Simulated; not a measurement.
ZnO: several calculations on one system

## 1. A change

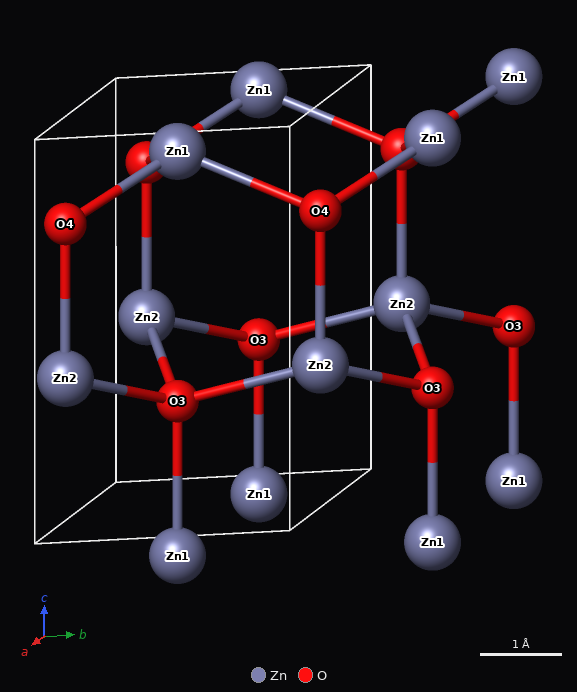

Reference structure: a symmetric starting cell of ZnO. Style: ball-and-stick. Shown: the cell of the calculation, repeated 2 × 2 × 1 with one cell outlined, slightly off an axis.

Method: DFT PBEsol, scalar-relativistic, plane waves, PAW. Set-up: plane-wave cutoff 420 eV; k-point mesh 9 × 9 × 6; occupations gaussian; smearing width 0.02 eV; no spin polarisation.

The variant: The cell is strained by +1.3 % along c and −4.7 % across it (volume −7.9 %) and atoms are displaced by 0.10 Å relative to the cell: O4 0.10 Å along −c, Zn1 0.10 Å along +c. No relaxation follows. The starting cell wasn't computed here and needn't be at equilibrium, so the pressure needn't be due to the change alone.

Question: What is the effect?

Answer: Among the bonded contacts that change: O–Zn 1.988 → 1.812 Å, O–Zn 1.974 → 1.969 Å. The space group stays P6_3mc (No. 186). The pressure is 12.6 GPa (not all of it need come from the change, since the unchanged cell can be under pressure at this level too). The principal stresses (compression positive) are 22.1 GPa along c and 7.8 GPa across it. The largest forces, 1.4 eV/Å, act on Zn1, Zn2, O3 and O4; on Zn1 it points along −c. The forces point straight back along the displacements (cosine −1.00).

Drawn alike, the variant:

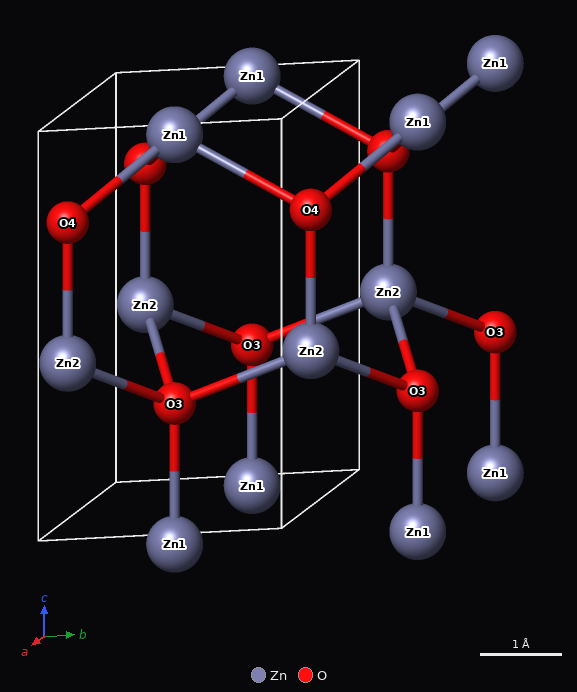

## 2. A change

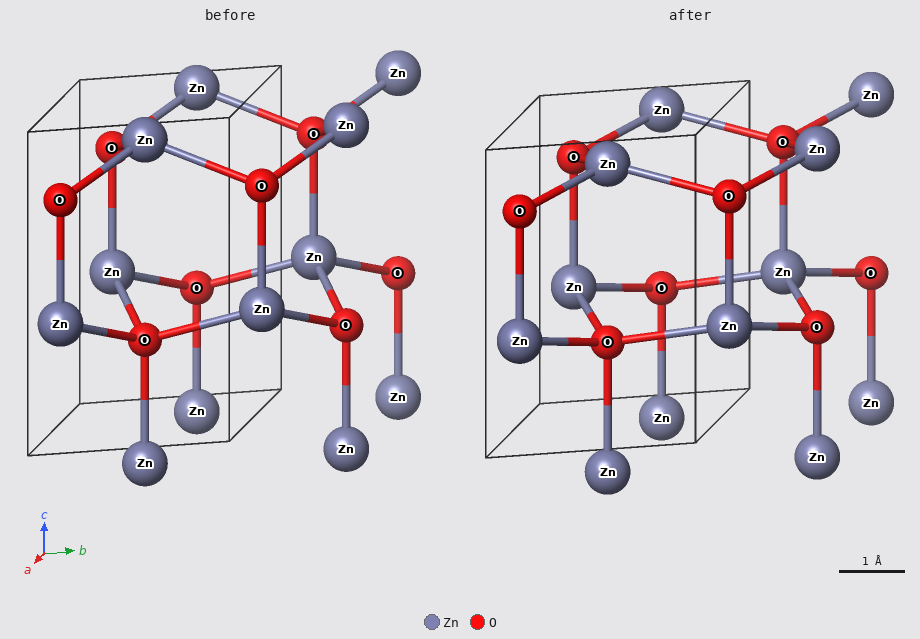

Left: a symmetric starting cell of ZnO. Right: the same structure after one change, at the same scale. The picture is a ball-and-stick view of the cell of the calculation, repeated 2 × 2 × 1 with one cell outlined, seen slightly off an axis.

The calculation used an electronic-structure code, DFT r2SCAN, scalar-relativistic, plane waves, PAW. Settings: plane-wave cutoff 500 eV; k-point mesh 9 × 9 × 6; occupations gaussian; smearing width 0.02 eV; no spin polarisation.

> What distinguishes the right structure from the left one?

The cell is strained by −4.9 % along c and +4.1 % across it (volume +3.2 %) and atoms are displaced by 0.10 Å relative to the cell. No relaxation follows. The starting cell wasn't computed here and needn't be at equilibrium, so the pressure needn't be due to the change alone.

> How do the computed properties respond?

The pressure is −6.8 GPa (not all of it need come from the change, since the unchanged cell can be under pressure at this level too). The principal stresses (compression positive) are −4.0 GPa along c and −8.2 GPa across it. The largest forces, 0.27 eV/Å, act on Zn and O. The forces point straight back along the displacements (cosine −1.00). Near-neighbour distances before and after: O–Zn 1.988 → 2.082 Å, O–Zn 1.974 → 1.993 Å. The space group stays P6_3mc (No. 186).

## 3. Distortion

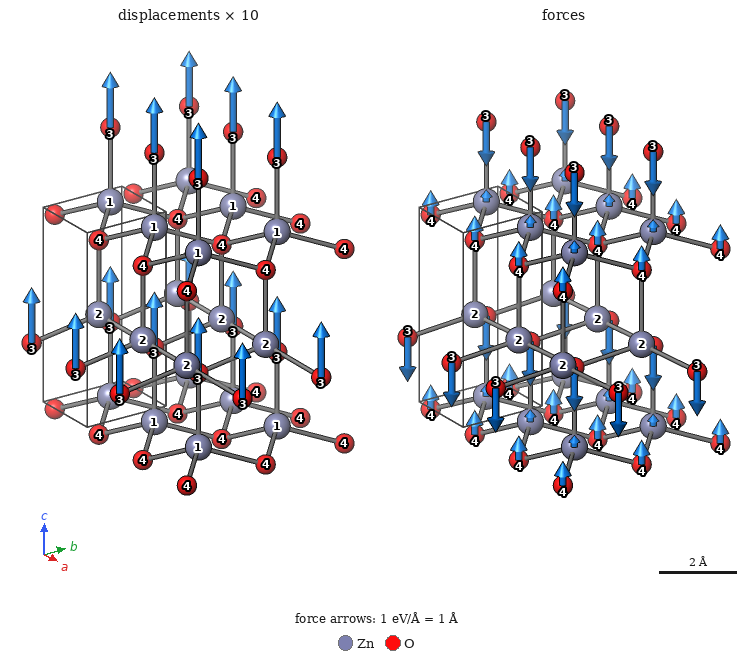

Left: a symmetric starting cell of ZnO, with blue arrows for the displacements applied to it. Right: the displaced structure with the computed forces. The picture is a ball-and-stick view of the cell of the calculation, repeated 3 × 2 × 1 with one cell outlined, seen slightly off an axis.

Method: DFT PBEsol, scalar-relativistic, plane waves, PAW. (plane-wave cutoff 420 eV; k-point mesh 9 × 9 × 6; occupations gaussian; smearing width 0.02 eV; no spin polarisation)

How do the forces relate to the distortion?

Answer. A single atom, O3, is moved by 0.15 Å along +c. No relaxation follows. The starting cell wasn't computed here and needn't be at equilibrium, so the pressure needn't be due to the change alone. The pressure is −0.7 GPa (not all of it need come from the change, since the unchanged cell can be under pressure at this level too). The principal stresses (compression positive) are −3.4 GPa along c and 0.7 GPa across it. The largest force is 1.2 eV/Å, on O3, along −c. The forces mostly point back along the displacements (cosine −0.84). Near-neighbour distances before and after: O–Zn 1.988 → 1.988 to 2.138 Å, O–Zn 1.974 → 1.932 to 1.974 Å. The space group (tolerance 0.01 Å) goes from P6_3mc (No. 186) to P3m1 (No. 156).

## 4. Distortion

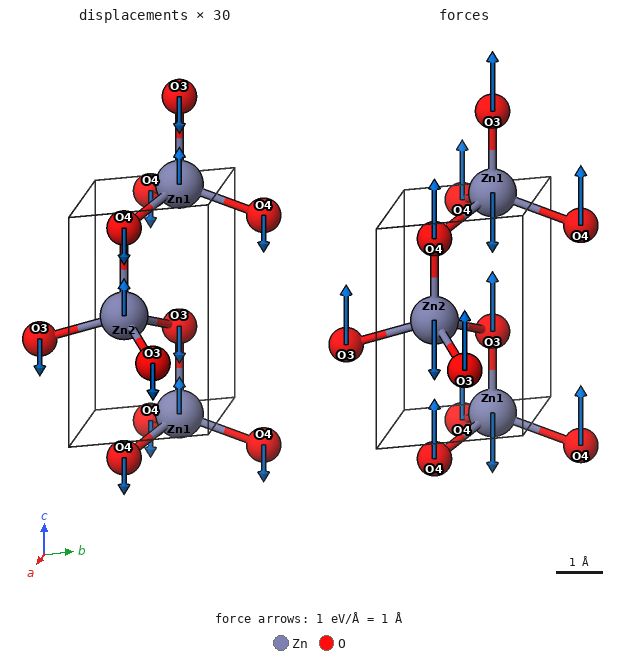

Left: a symmetric starting cell of ZnO, with blue arrows for the displacements applied to it (without the part that the change of the cell carries along). Right: the displaced structure with the computed forces. Besides, the cell is strained by −4.2 % along c and +4.8 % across it (volume +5.3 %). The picture is a ball-and-stick view of the cell of the calculation, seen slightly off an axis.

These are results of an electronic-structure code, DFT PBEsol, scalar-relativistic, plane waves, PAW, not measurements. Settings: plane-wave cutoff 420 eV; k-point mesh 9 × 9 × 6; occupations gaussian; smearing width 0.02 eV; no spin polarisation.

Q: Describe the distortion and the response.

A: Atoms are displaced by 0.03 Å relative to the cell: O3 0.03 Å along −c, Zn2 0.03 Å along +c. No relaxation follows. The starting cell wasn't computed here and needn't be at equilibrium, so the pressure needn't be due to the change alone. The pressure is −4.5 GPa (not all of it need come from the change, since the unchanged cell can be under pressure at this level too). The principal stresses (compression positive) are 12.2 GPa along c and −12.9 GPa across it. The largest forces, 1.4 eV/Å, act on Zn1, Zn2, O3 and O4; on O3 it points along +c. Some distances before and after: O–Zn 1.988 → 1.848 Å, O–Zn 1.974 → 2.070 Å. The space group stays P6_3mc (No. 186). The forces point mostly back against the displacements (cosine −1.00).

Wall time of the runs with 4 atoms in the input: PBEsol single point (3 runs), 10 to 18 s each; r2SCAN single point, 27 s. They ran on one thread (processor not recorded). Each time covers all that its run computed. The program was a development build.
